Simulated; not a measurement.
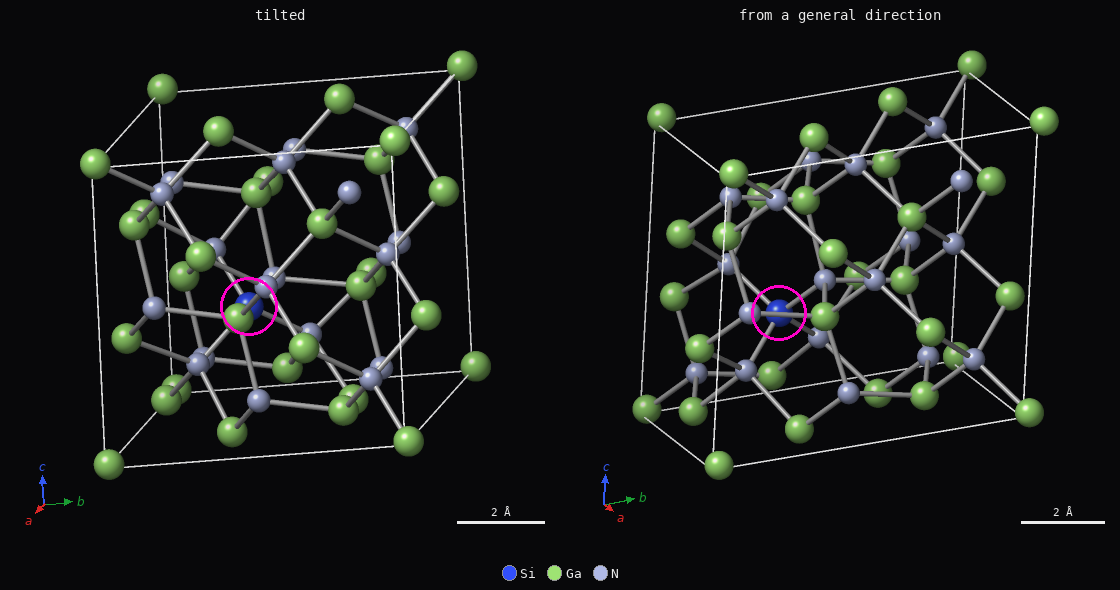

Shown here is a ball-and-stick view of the crystal, taken slightly off an axis and from a general direction. The wireframe shows the supercell. The host is GaN, in a cell of 36 sites, and the cell carries a charge of +1. A ring marks the defect's site.

> What defect is present?

Silicon on a gallium site (a substitutional impurity). It is bonded to four N in a tetrahedral arrangement at about 1.8 Å.

The atoms were relaxed in the host's cell with DFT PBE, scalar-relativistic, plane waves, PAW.

The PBE relaxation behind this (36 atoms in its input) took 18 s (wall time) on 8 threads of Arm Neoverse V1, with a peak memory of 1.2 GiB. The machine was shared with other jobs. The program was a development build.
